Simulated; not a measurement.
System: Co, space group P6_3/mmc (No. 194).

Structure:
```
Co
1.0
     2.51900    0.00000    0.00000
    -1.25950    2.18152    0.00000
     0.00000    0.00000    4.09100
Co
2
Direct
  0.33333 0.66667 0.25000
  0.66667 0.33333 0.75000
```

One of the inputs:
```
crystal:
  lattice:
    - [2.5190008694, 0.0, 0.0]
    - [-1.2595004347, 2.1815187451, 0.0]
    - [0.0, 0.0, 4.091]
  atoms:
    - { symbol: Co, position: [0.3333333333, 0.6666666667, 0.25], spin: 2.0 }
    - { symbol: Co, position: [0.6666666667, 0.3333333333, 0.75], spin: 2.0 }
magnetization:
  spin_polarized: true
kpoints:
  mp_grid: { grid: [19, 19, 10] }
  band_path:
    path:
      - [0.0, 0.0, 0.0]
      - [0.5, 0.0, 0.0]
      - [0.3333333333, 0.3333333333, 0.0]
      - [0.0, 0.0, 0.0]
      - [0.0, 0.0, 0.5]
      - [0.5, 0.0, 0.5]
      - [0.3333333333, 0.3333333333, 0.5]
      - [0.0, 0.0, 0.5]
      - [0.5, 0.0, 0.5]
    npoints: 14
scf:
  occupations: { method: fermi_dirac, width: 0.05 }
hamiltonian:
  xc: pbesol
  pseudopotentials: { kind: all_electron, lapw: { basis_error: 0.0005 } }
output:
  forces: true
  stress: true
  eigenvalues: true
  populations: true
  dos: { projected: true, de: 0.2, e_range: [-14, 8] }
```

Launched with:
```bash
dft run input.yaml --threads 1 --pin off --max-ram 3072MiB --backend cpu --events-out ev --progress --plain --runs-dir out
```

Computed with an electronic-structure code: periodic Kohn-Sham DFT of a crystal at fixed atoms, scaled to the stated factor times the given cell, energy less spherical unpolarised free atoms. Level: PBEsol, collinear spin. The state reached is ferromagnetic.

- method: all-electron LAPW
- relativity: scalar
- k mesh: 19×19×10
- occupations: Fermi–Dirac
- smearing width: 0.05 eV
- basis error target: 0.5 (meV/atom)
- nucleus: Gaussian

V(given) is 11.24 Å³/atom.

What does the calculation give for the energy less free atoms against V/V(given)? The V/V(given) takes the values 0.941, 0.970, 1.000, 1.030, 1.060.

The energy less free atoms rises from −8.9929 eV/atom at V/V(given) 0.941 to −8.8619 eV/atom at 1.060.

```json
{"V/V(given)": "0.941", "energy less free atoms (eV/atom)": "-8.9929"}
{"V/V(given)": "0.970", "energy less free atoms (eV/atom)": "-8.9767"}
{"V/V(given)": "1.000", "energy less free atoms (eV/atom)": "-8.9481"}
{"V/V(given)": "1.030", "energy less free atoms (eV/atom)": "-8.9093"}
{"V/V(given)": "1.060", "energy less free atoms (eV/atom)": "-8.8619"}
```

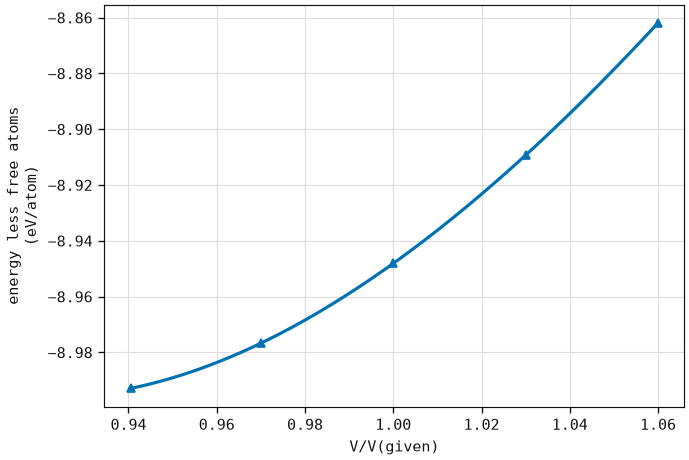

Keep in mind: the volumes run don't bracket the minimum of the energy, so any equilibrium value is extrapolated; the moment on Co can depend on the start; the atomic fractions, and in a volume scan the shape, are frozen while scaling, which makes layered, chain and framework solids too stiff.

Timing: 5 timed runs behind this (inputs of 2 atoms) needed 1.7 to 2 min of wall time each (median 1.8 min), on one thread of Arm Neoverse V1. The hosts were shared, so the times are rough. The program was a development build.
